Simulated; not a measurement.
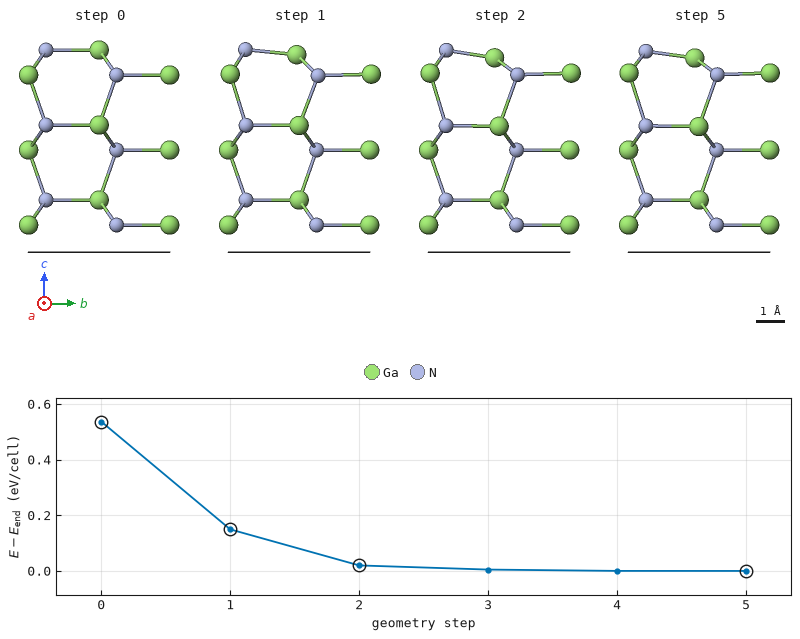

Frames of a constrained relaxation of a slab of composition GaN (cut from the P6_3mc phase), marked on the history of the run. Style: ball-and-stick. Shown: the 3 × 1 repeat of the cell, outlined in the plane, without the vacuum, along the a axis.

Case: clean slab, lower half held. The slab is the (1 0 0) face of GaN. 6 atoms are held fixed.

Theory: DFT PBEsol, scalar-relativistic, plane waves, PAW.

Input
```yaml
crystal:
  lattice:
    - [3.1825784901, 0.0, 0.0]
    - [0.0, 5.1854260745, 0.0]
    - [0.0, 0.0, 23.4311189179]
  atoms:
    - { symbol: Ga, position: [0.0, 0.0008058933, 0.362765433] }
    - { symbol: "N", position: [0.0, 0.6241941067, 0.362765433] }
    - { symbol: Ga, position: [0.5, 0.5008058933, 0.4019753093] }
    - { symbol: "N", position: [0.5, 0.1241941067, 0.4019753093] }
    - { symbol: Ga, position: [0.5, 0.0008058933, 0.4803950619] }
    - { symbol: "N", position: [0.5, 0.6241941067, 0.4803950619] }
    - { symbol: Ga, position: [0.0, 0.5008058933, 0.5196049381] }
    - { symbol: "N", position: [0.0, 0.1241941067, 0.5196049381] }
    - { symbol: Ga, position: [0.0, 0.0008058933, 0.5980246907] }
    - { symbol: "N", position: [0.0, 0.6241941067, 0.5980246907] }
    - { symbol: Ga, position: [0.5, 0.5008058933, 0.637234567] }
    - { symbol: "N", position: [0.5, 0.1241941067, 0.637234567] }
basis:
  ecutwfc: 420
kpoints:
  mp_grid: { grid: [8, 5, 1] }
hamiltonian:
  xc: pbesol
scf:
  occupations: { method: gaussian, width: 0.05 }
output:
  forces: true
  eigenvalues: true
  write_density: true
  write_potential: true
  elf: true
  volumetric_format: npy
relax:
  adjacent_minimum: "off"
  f_tol: 0.03
  max_steps: 70
  constraints: [{ sites: [0, 1, 2, 3, 4, 5] }]
efield:
  axis: 3
  dipole_correction: true
  ramp_width: 0.04
```

Launched with:
```bash
dft run input.yaml --threads 2 --pin off --max-ram 5120MiB --backend cpu --events-out ev --progress --plain --runs-dir out
```

Q: Describe the path.

A: Over 5 geometry steps the energy falls by 0.537 eV per cell of the calculation. The largest force component left free by the constraints goes from 2.1 to 0.0073 eV/Å. The atom that moves furthest is Ga11 (0.34 Å at 29° to the normal (−c side)). Largest moves by element: Ga 0.34 Å, N 0.05 Å. The cell doesn't change. Some distances before and after: Ga11–N12 1.953 → 1.812 Å, N8–Ga9 1.946 → 2.038 Å, Ga7–N10 1.946 → 2.023 Å, Ga9–N12 1.946 → 1.885 Å. Among the angles between lasting bonds that change: Ga7–N10–Ga11 109.7° → 99.1°, N10–Ga11–N12 109.2° → 118.5°, Ga9–N10–Ga11 109.2° → 115.2°. The run took 2.9 min on 2 threads of Arm Neoverse V1 (shared host), peak memory 0.8 GiB. From step 0 to 1: Ga11 moves most (0.19 Å), energy −0.387 eV per cell of the calculation. From step 1 to 2: Ga11 moves most (0.14 Å), energy −0.130 eV per cell of the calculation. From step 2 to 5: Ga and N atoms move most (0.04 Å), energy −19.8 meV per cell of the calculation.

| step | E − E(0), meV/atom | largest force component, eV/Å |
| --- | --- | --- |
| 0 | 0.00 | 2.0582 |
| 1 | -32.28 | 1.0258 |
| 2 | -43.08 | 0.7120 |
| 3 | -44.32 | 0.2079 |
| 4 | -44.72 | 0.0454 |
| 5 | -44.73 | 0.0073 |
